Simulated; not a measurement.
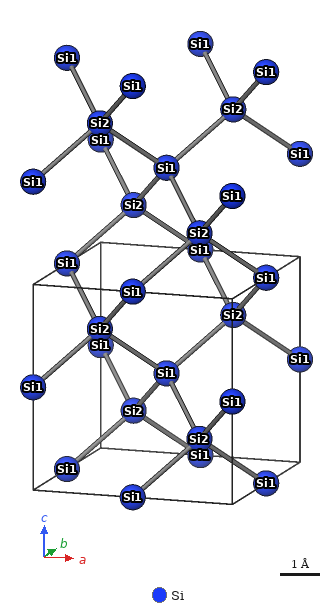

Reference structure: a symmetric starting cell of Si. Style: ball-and-stick. Shown: the conventional cell (4 times the calculation's cell), repeated 1 × 1 × 2 with one cell outlined, slightly off an axis. Lengths and directions refer to the drawn axes.

Level of theory: DFT LDA, scalar-relativistic, plane waves, PAW. Settings: plane-wave cutoff 420 eV; k-point mesh 10 × 10 × 10; occupations gaussian; smearing width 0.02 eV; no spin polarisation.

Now this is done to it. All lengths are scaled by +0.7 % (volume +2.1 %), the atoms keeping their fractional coordinates. No relaxation follows. The starting cell wasn't computed here and needn't be at equilibrium, so the pressure needn't be due to the change alone.

What is the effect?

Answer. The pressure is −3.3 GPa (not all of it need come from the change, since the unchanged cell can be under pressure at this level too). All forces vanish by symmetry. Near-neighbour distances before and after: Si–Si 2.352 → 2.368 Å. The space group stays Fd-3m (No. 227).

Timing: the LDA single point behind this (2 atoms in its input) took 1.6 s on one thread (processor not recorded). The program was a development build.
